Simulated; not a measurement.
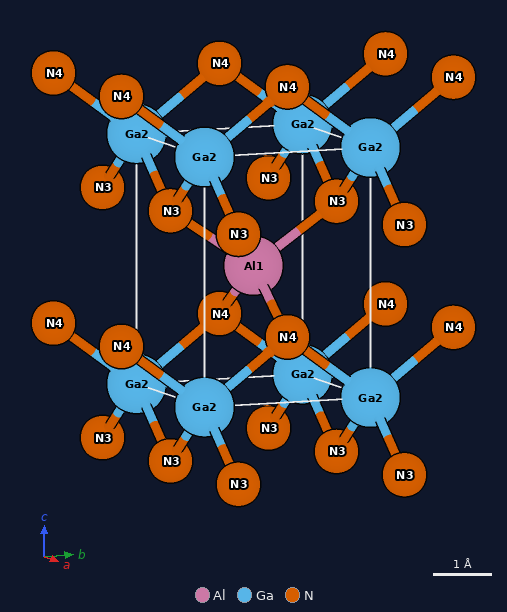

The starting point is a symmetric starting cell of AlGaN2. Style: ball-and-stick. Shown: the cell of the calculation, slightly off an axis.

These are results of DFT r2SCAN, scalar-relativistic, plane waves, PAW, not measurements. Set-up: plane-wave cutoff 500 eV; k-point mesh 10 × 10 × 6; occupations gaussian; smearing width 0.02 eV; no spin polarisation.

The variant: All lengths are scaled by −2.0 % (volume −6.0 %), the atoms keeping their fractional coordinates. No relaxation follows. The starting cell wasn't computed here and needn't be at equilibrium, so the pressure needn't be due to the change alone.

Q: What does the calculation give for the changed structure?

A: The pressure is 13.7 GPa (not all of it need come from the change, since the unchanged cell can be under pressure at this level too). The principal stresses (compression positive) are 13.6 GPa along c and 13.7 GPa across it. The largest forces, 0.087 eV/Å, act on N3 and N4; on N3 it points along +c. Near-neighbour distances before and after: Ga–N 1.951 → 1.912 Å, Al–N 1.891 → 1.853 Å. The space group stays P-4m2 (No. 115).

Drawn alike, the variant:

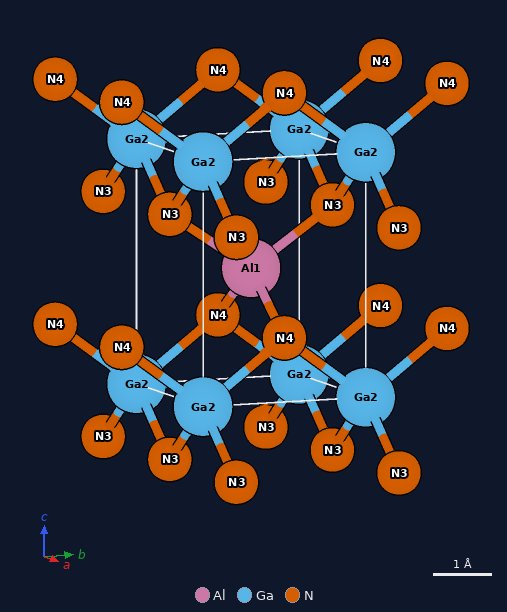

Cost: the r2SCAN single point behind this (4 atoms in its input) took 38 s (wall time) on one thread (processor not recorded). Launch command: `dft run input.yaml --threads 1 --pin off --max-ram 1331MiB --backend cpu --events-out ev --progress --plain --runs-dir out`. The program was a development build.
